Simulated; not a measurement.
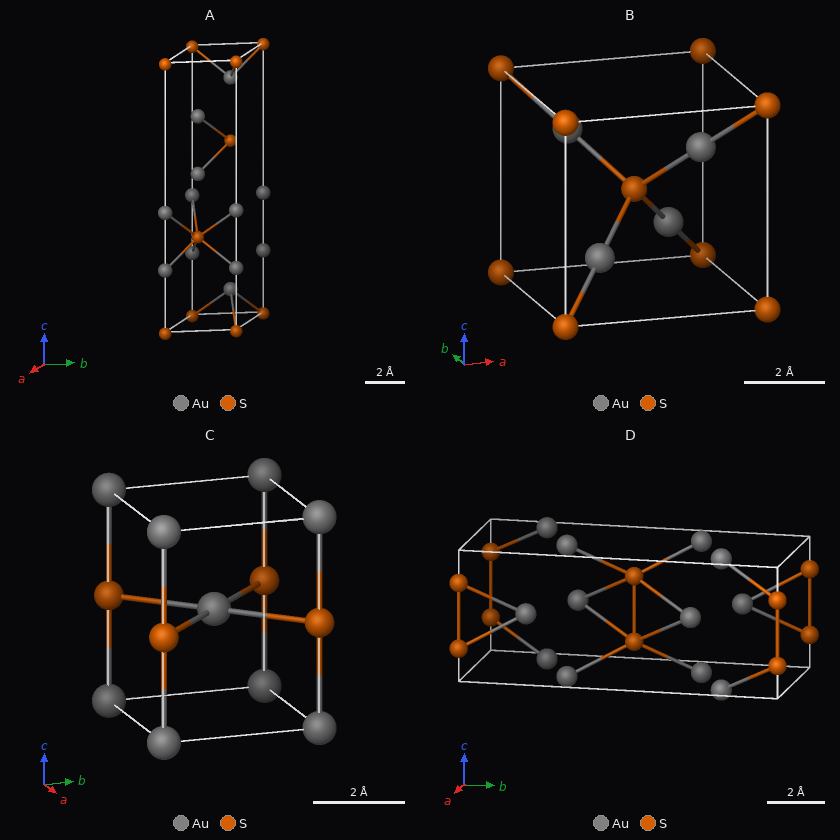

Four structures of Au2S, each relaxed to rest (conventional cells in solid outline, small ones repeated, each panel with its own scale). Method: DFT PBE, scalar-relativistic, plane waves, PAW, without spin polarisation.

**Give the type and space group of each panel.**

A: 9 atoms a cell on a rhombohedral (trigonal R) lattice, R3m; B: cuprite (Cu₂O) type, Pn-3m; C: 3 atoms a cell on a primitive tetragonal lattice, P4/mmm; D: 12 atoms a cell on a body-centred orthorhombic lattice, Ibam.

**Rank them by energy, lowest first.**

B, then A (+405 meV/atom), C (+417 meV/atom) and D (+499 meV/atom), energies at zero smearing.

**Collect the results in a table.**

| panel | structure | E − E(lowest) (meV/atom) | volume (Å³/atom) | gap (eV) |
| --- | --- | --- | --- | --- |
| B | Pn-3m | 0 | 25.2 | 1.98 |
| A | R3m | 405 | 19.5 | metal |
| C | P4/mmm | 417 | 21.4 | metal |
| D | Ibam | 499 | 23.0 | metal |

Some of these may be structure types tried for this composition rather than known phases, and the most stable form need not be among them. Gaps are taken on the k-mesh or band path of each run.

Wall times: PBE single point (3 atoms), 52 s; PBE cell relaxation (3 runs, 3 to 6 atoms), 22 s to 10 min each. They ran on one thread of various Arm Neoverse and Intel Xeon processors. Each time covers all that its run computed. The hosts were shared, and the program was a development build.
